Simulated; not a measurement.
Cell and atoms:

```cif
data_structure
_symmetry_space_group_name_H-M 'P 1'
_symmetry_Int_Tables_number 1
_cell_length_a 10.7997
_cell_length_b 3.3638
_cell_length_c 5.8263
_cell_angle_alpha 90.000
_cell_angle_beta 90.000
_cell_angle_gamma 90.000
_cell_volume 211.66
loop_
_atom_site_label
_atom_site_type_symbol
_atom_site_fract_x
_atom_site_fract_y
_atom_site_fract_z
_atom_site_occupancy
In1 In 0.75000 0.00000 0.00000 1
In2 In 0.50000 0.00000 0.62805 1
In3 In 0.25000 0.00000 0.00000 1
In4 In 0.00000 0.00000 0.33333 1
In5 In 0.75000 0.50000 0.50000 1
In6 In 0.50000 0.50000 0.12805 1
In7 In 0.25000 0.50000 0.50000 1
In8 In 0.00000 0.50000 0.83333 1
```

Describe what this structure looks like.

Answer. The element is indium. It is base-centred orthorhombic, space group Amm2 (No. 38). The cell holds eight atoms. Numbers of contacts at bonding distance: In 12.

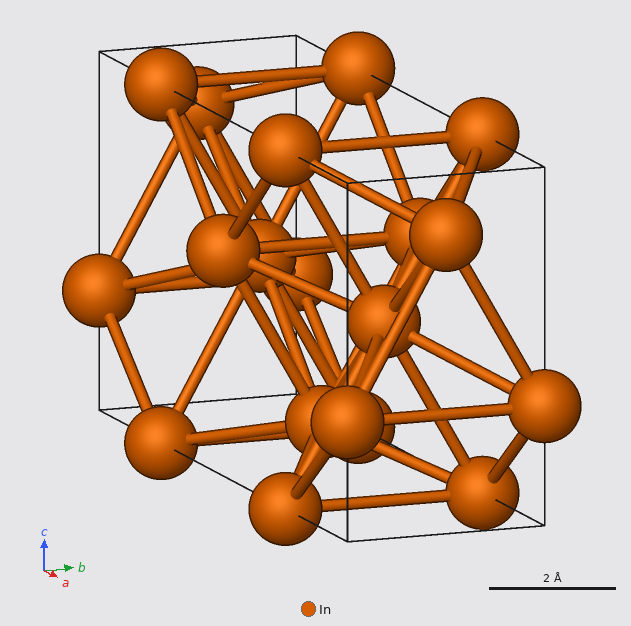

Drawn in the ball-and-stick manner and seen slightly off an axis. The outline marks the conventional unit cell. Colours: indium orange.

It derives from a structure listed in the Materials Project. The cell was then strained or its atoms displaced on purpose. It went into a calculation with the program.

Run time: the PBE single point behind this (4 atoms in its input) took 29 s of wall time on one thread (processor not recorded). The program was a development build.
